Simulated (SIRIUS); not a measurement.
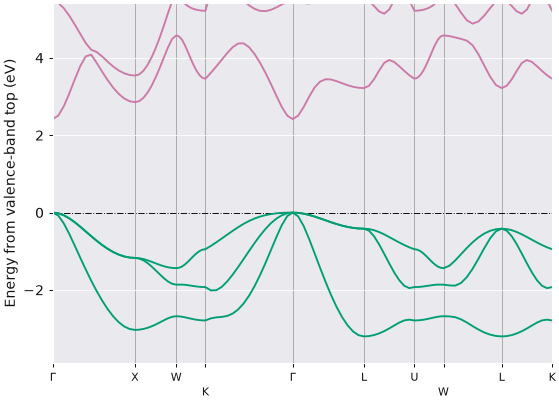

Band structure. Energies are counted from the top of the valence band. The path runs straight from each named point to the next.

Which Bravais lattice do the labels of the path belong to?

Answer. A face-centred cubic lattice: the path Γ–X–W–K–Γ–L–U–W–L–K runs through the special points of its Brillouin zone.

System: zincblende MgTe, space group F-43m (No. 216), 2 atoms in the primitive cell.

```cif
data_structure
_symmetry_space_group_name_H-M 'P 1'
_symmetry_Int_Tables_number 1
_cell_length_a 4.5707
_cell_length_b 4.5707
_cell_length_c 4.5707
_cell_angle_alpha 60.000
_cell_angle_beta 60.000
_cell_angle_gamma 60.000
_cell_volume 67.52
loop_
_atom_site_label
_atom_site_type_symbol
_atom_site_fract_x
_atom_site_fract_y
_atom_site_fract_z
_atom_site_occupancy
Te1 Te 0.25000 0.25000 0.25000 1
Mg1 Mg 0.00000 0.00000 0.00000 1
```

SIRIUS; PBE, all-electron FP-LAPW (ZORA valence), no spin polarisation, no spin-orbit coupling, 7×7×7 k mesh, Fermi-Dirac smearing of 0.05 eV.

Metal, semiconductor or insulator, and what is the gap?

Answer. The material is gapped. The gap along this path is 2.42 eV and direct: both edges lie at Γ.

How many bands meet at the valence-band top?

Answer. Three bands meet at the valence-band top at Γ: it is triply degenerate (spin aside).

Spin-orbit coupling is left out, which matters for Te. LDA, GGA and most meta-GGA functionals understate gaps. The usual form of MgTe is wurtzite or NiAs-type.

Time and hardware: the PBE band structure behind this (2 atoms in its input) needed 78 s of wall time on one thread of Arm Neoverse V1. The host was shared, so the time is rough.
